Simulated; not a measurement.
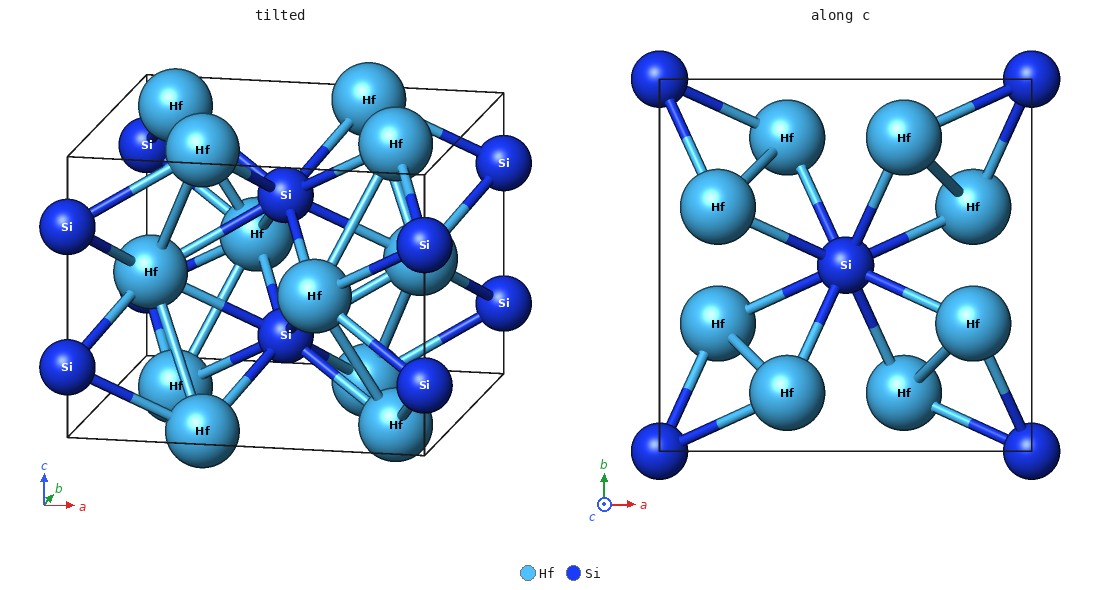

Ball-and-stick drawing of the structure, looking slightly off an axis and along the c axis. One conventional unit cell is outlined, and atoms on its boundary appear in each equivalent place. Cell: a = 6.58 Å, b = 6.58 Å, c = 5.19 Å, α = 90.00°, β = 90.00°, γ = 90.00°.

The cell started as a structure listed in the Materials Project. Earlier steps of the study may have refined or changed the cell and positions. A calculation with the program used it as input.

Question: Give a description of the structure.

Answer: It has the composition Hf2Si. The atoms follow space group I4/mcm (No. 140); the Bravais lattice is body-centred tetragonal. The cell comprises 4 formula units: 8 Hf, 4 Si. Hf is coordinated by four Si and three Hf (about 2.8 Å to Si, 2.9 to 3.1 Å to Hf). Some metal-metal contacts may not be counted. The bonds build a three-dimensional framework.

The calculation used DFT r2SCAN, scalar-relativistic, plane waves, PAW, with a 500 eV plane-wave basis, k-points about 0.15 Å⁻¹ apart, Gaussian smearing of 0.1 eV, no spin polarisation.

Question: Predict the gap.

Answer: No gap: in this calculation bands cross the Fermi level.

Question: State the Bader charges by element.

Answer: Hf +0.84 e; Si -1.68 e.

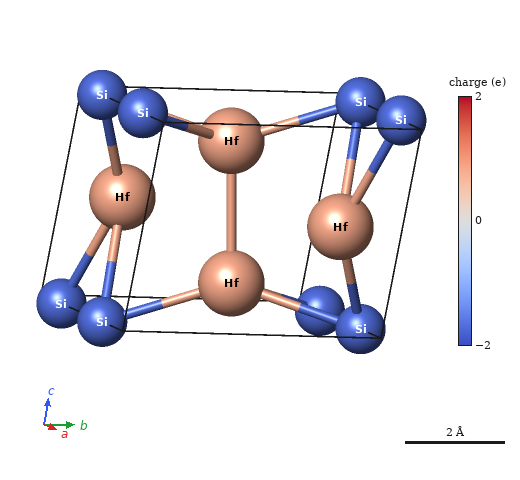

The atoms coloured by those charges. The run's cell of 6 atoms is drawn in a reduced setting, so axes and origin can differ from the first picture.

Question: Do the forces and the stress vanish for this geometry?

Answer: No. The largest force is 0.04 eV/Å, on Hf. The pressure is -1.8 GPa, so the cell would contract.

Cost: the r2SCAN single point behind this (6 atoms in its input) took 1.7 min on one thread of AMD EPYC 9R45 (Zen 5), with a peak memory of 1.5 GiB. The command was `dft run input.yaml --threads 1 --pin off --max-ram 2560MiB --backend cpu --events-out ev --progress --plain --runs-dir out`. The host was shared with other jobs. The program was a development build.
